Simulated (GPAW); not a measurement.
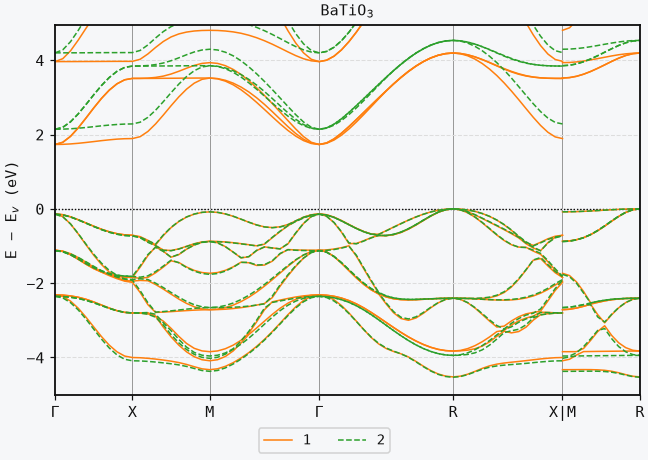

Band structures of cubic perovskite-type BaTiO₃, space group Pm-3m, 5 atoms in the cell (cubic a = 4.006 Å), by two methods on the same cell. Each is counted from its own valence-band top.

**Which curve is which? The methods: PBEsol, r2SCAN.**

1 is PBEsol; 2 is r2SCAN. PBEsol gives a gap of 1.73 eV along the path and r2SCAN gives a gap of 2.14 eV along the path.

Settings. PBEsol: PAW data sets generated in the run's folder for this functional, no spin polarisation, no spin-orbit coupling, 7×7×7 k mesh, 800 eV cutoff, Fermi-Dirac smearing of 0.05 eV (GPAW 26.7.0). r2SCAN: GPAW PAW data sets (gpaw-data 1.2.1), no spin polarisation, no spin-orbit coupling, 7×7×7 k mesh, 800 eV cutoff, Fermi-Dirac smearing of 0.05 eV (GPAW).

LDA, GGA and most meta-GGA functionals understate gaps. BaTiO3 is cubic only at high temperature; at room temperature it is distorted. r2SCAN: the PAW data sets were made with another functional.

Wall-clock times with 5 atoms in the input: PBEsol band structure, 92 s on one thread of Intel Xeon 6975P-C (Granite Rapids); r2SCAN band structure, 6.2 min on one thread of AMD EPYC 7R43 (Zen 3). This isn't a like-for-like benchmark. The hosts were shared with other jobs.
